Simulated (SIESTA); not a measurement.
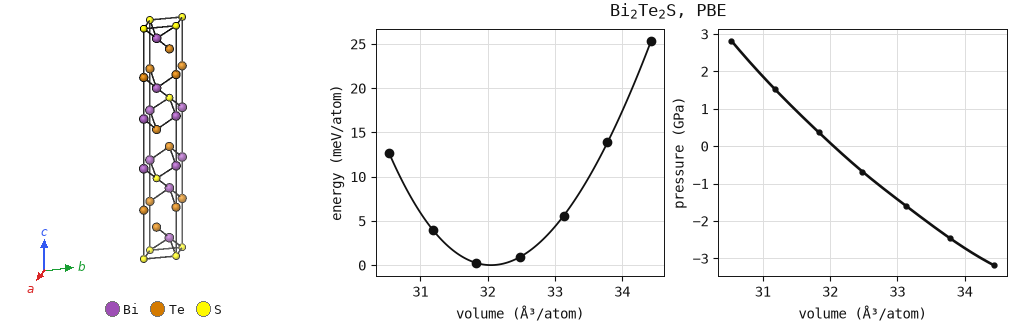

How it was computed, with SIESTA 5.4.2: DFT in numerical atomic orbitals with pseudopotentials, no spin polarisation; energies at scaled volumes of the given cell, shape and fractions fixed, counted from the fit's minimum, third-order Birch-Murnaghan fit. Level: PBE.

- k mesh: 7×7×7
- occupations: Fermi–Dirac
- smearing width: 0.05 eV
- potentials: PseudoDojo 0.4 standard, converted to PSML, two zetas on semicore shells
- program settings: basis DZP, mesh cutoff 500 Ry

Cell as given: a = 10.330 Å, b = 10.330 Å, c = 10.330 Å, α = 24.17°, β = 24.17°, γ = 24.17°; 5 atoms.

Caption: Energy and pressure against volume for Bi₂Te₂S, space group R-3m (No. 166). The conventional cell is drawn beside the plot.

A third-order Birch–Murnaghan fit gives V0 = 32.05 Å³/atom, B0 = 52.1 GPa and B′ = 4.2. The energy is 12.72 meV/atom at volume 30.53 Å³/atom and 25.37 meV/atom at 34.43 Å³/atom; the lowest computed point is at volume 31.83 Å³/atom (0.23 meV/atom), in a single well. The pressure falls from 2.82 GPa at volume 30.53 Å³/atom to −3.18 GPa at 34.43 Å³/atom, and changes sign near 32.06 Å³/atom.

Keep in mind: mulliken charges of long orbitals; spin-orbit coupling left out, heavy elements; shape and atomic fractions are frozen while scaling, which makes layered, chain and framework solids too stiff.

Cost: the PBE equation of state behind this (5 atoms in its input) took 47 min on one thread of Arm Neoverse V1. The host was shared, so the time is rough.
